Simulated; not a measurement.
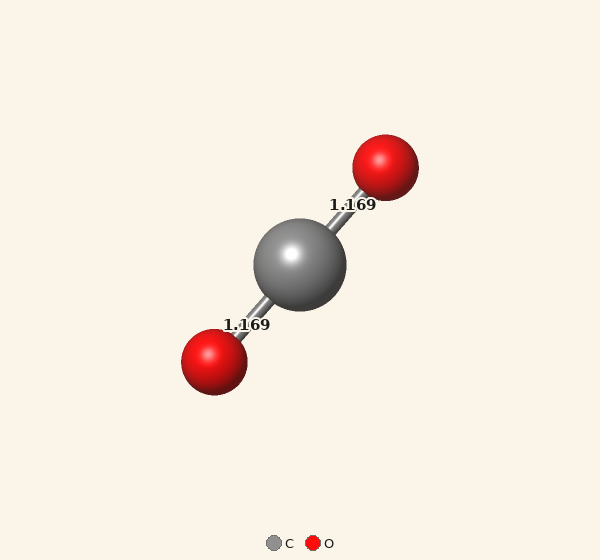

The surroundings of site C1 (at 0.500, 0.500, 0.500) in CO2 (P4_2/mnm), with bond lengths in Å.

The cell is taken from the geometry relaxed at fixed volume with the program, DFT PBE+D3(BJ), scalar-relativistic, plane waves, PAW.

```
CELL_PARAMETERS angstrom
4.48256 0.00000 0.00000
0.00000 4.48256 0.00000
0.00000 0.00000 4.83056
ATOMIC_POSITIONS crystal
C 0.50000 0.50000 0.50000
C 0.00000 0.00000 0.00000
O 0.31557 0.68443 0.50000
O 0.68443 0.31557 0.50000
O 0.18443 0.18443 0.00000
O 0.81557 0.81557 0.00000
```

Bond valence s = exp((R0 − d)/b), R0 fitted to published crystal structures with b = 0.37 Å; R0 in Å: C4+–O 1.387.

> Calculate the bond-valence sum of C1 from the bonds drawn.

2 × 1.803 = 3.61 v.u., against a formal valence of 4: underbonded (bonds long for this ion) by 0.39.

> And over the whole structure?

```tsv
site	x, y, z	formal valence	bond-valence sum	difference
C1	0.500, 0.500, 0.500	+4	3.65	-0.35
O1	0.316, 0.684, 0.500	−2	1.83	-0.17
```

These sums include all anions within 5 Å. The global instability index (root mean square of the differences over all atoms) is 0.25 v.u.: above 0.2, which by the usual rule of thumb marks a strained structure, or a parameter that doesn't suit the bond. Cells relaxed with PBE tend to have slightly long bonds, which would lower such sums; a cell held at other lengths needn't follow.

The PBE+D3(BJ) fixed-volume relaxation behind this (6 atoms in its input) took 9 s (wall time) on one thread (processor not recorded). The program was a development build.
